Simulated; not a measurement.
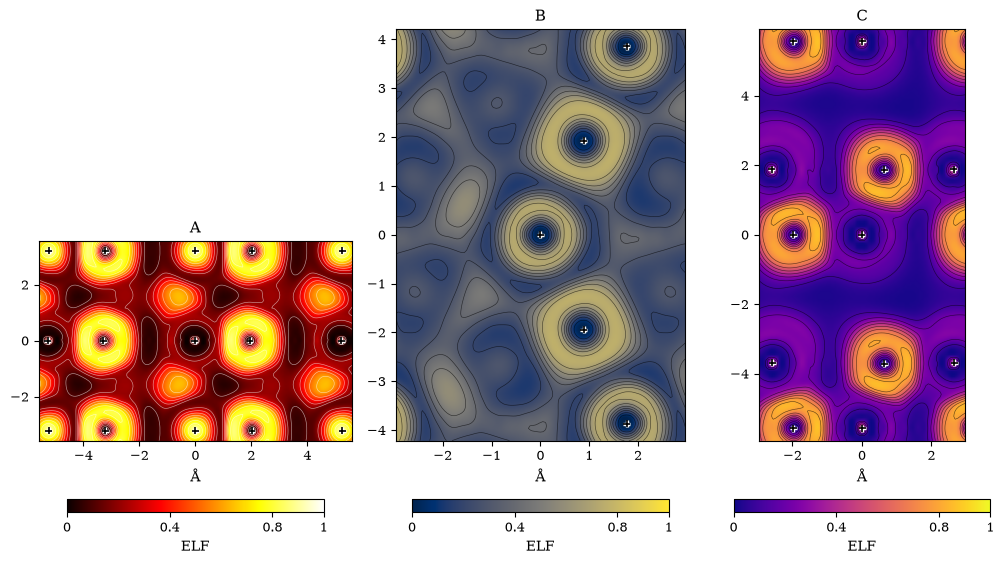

The electron localisation function of 3 systems, each on a plane through atoms (crosses mark nuclei in the plane).

Level of theory: DFT PBE, scalar-relativistic, plane waves, PAW.

System 1: Ga7FeN8 (cell charge −1, with a compensating background) (cell with a defect), the (011̄) plane of the calculation cell. Spin-polarised.

```yaml
crystal:
  lattice:
    - [0.00000, 0.00000, 5.24303]
    - [6.43686, 0.00000, 0.00000]
    - [-3.21843, 5.57448, 0.00000]
  atoms:
    - { symbol: Fe, position: [0.00084, 0.16639, 0.33339] }
    - { symbol: Ga, position: [0.99540, 0.16933, 0.83486] }
    - { symbol: Ga, position: [0.99542, 0.66491, 0.33045] }
    - { symbol: Ga, position: [0.99541, 0.66493, 0.83487] }
    - { symbol: Ga, position: [0.50136, 0.33227, 0.16748] }
    - { symbol: Ga, position: [0.50136, 0.33228, 0.66517] }
    - { symbol: Ga, position: [0.50136, 0.83459, 0.16749] }
    - { symbol: Ga, position: [0.49647, 0.83305, 0.66672] }
    - { symbol: N, position: [0.38689, 0.16638, 0.33338] }
    - { symbol: N, position: [0.37299, 0.16584, 0.83311] }
    - { symbol: N, position: [0.37300, 0.66665, 0.33393] }
    - { symbol: N, position: [0.37299, 0.66666, 0.83311] }
    - { symbol: N, position: [0.87265, 0.33649, 0.16328] }
    - { symbol: N, position: [0.87265, 0.33650, 0.67360] }
    - { symbol: N, position: [0.87265, 0.82619, 0.16330] }
    - { symbol: N, position: [0.87327, 0.83305, 0.66672] }
```

System 2: Ga8N7 (cell with a defect), the (011) plane of the calculation cell. The program warned that a starting moment wasn't kept; spin-polarised.

System 3: W2C, the (110) plane of the conventional cell. Space group Pbcn; a cell that goes back to a database of computed crystals (as listed there, or changed since), not necessarily the ambient phase.

```
W C
1.0
     4.74657    0.00000    0.00000
     0.00000    6.09569    0.00000
     0.00000    0.00000    5.22748
W C
8 4
Direct
  0.24453 0.12336 0.08104
  0.74453 0.37664 0.91896
  0.25547 0.37664 0.58104
  0.75547 0.12336 0.41896
  0.24453 0.87664 0.58104
  0.74453 0.62336 0.41896
  0.25547 0.62336 0.08104
  0.75547 0.87664 0.91896
  0.50000 0.12175 0.75000
  0.00000 0.37825 0.25000
  0.50000 0.87825 0.25000
  0.00000 0.62175 0.75000
```

**Match each panel to its system.**

Panel A is system 1, Ga7FeN8: the plane holds Fe, Ga and N. Fe–N (2.02 Å): the ELF peaks at about 0.85 in the valence shell of N, 0.6 Å from its nucleus, and is about 0.25 at the midpoint (no localised pair shows between them). Panel B is system 3, W2C: the plane holds W and C. W–C (2.13 Å): the ELF peaks at about 0.75 in the valence shell of C, 0.7 Å from its nucleus, and is about 0.25 at the midpoint. Panel C is system 2, Ga8N7: the plane holds Ga and N. Ga–N (1.98 Å): the ELF peaks at about 0.85 in the valence shell of N, 0.7 Å from its nucleus, and is about 0.45 at the midpoint.

Wall-clock times: PBE cell relaxation (12 atoms), 1.8 min on 4 threads; PBE relaxation (2 runs, 15 to 16 atoms), 1.7 to 3.7 min each on 2 threads. They ran on Arm Neoverse V1 or Arm Neoverse V2. Launch command of the longest: `dft run input.yaml --threads 2 --pin off --max-ram 5120MiB --backend cpu --events-out ev --progress --plain --runs-dir out`. The times give a sense of scale, and aren't a controlled comparison. The hosts were shared, so the times are rough. The program was a development build.
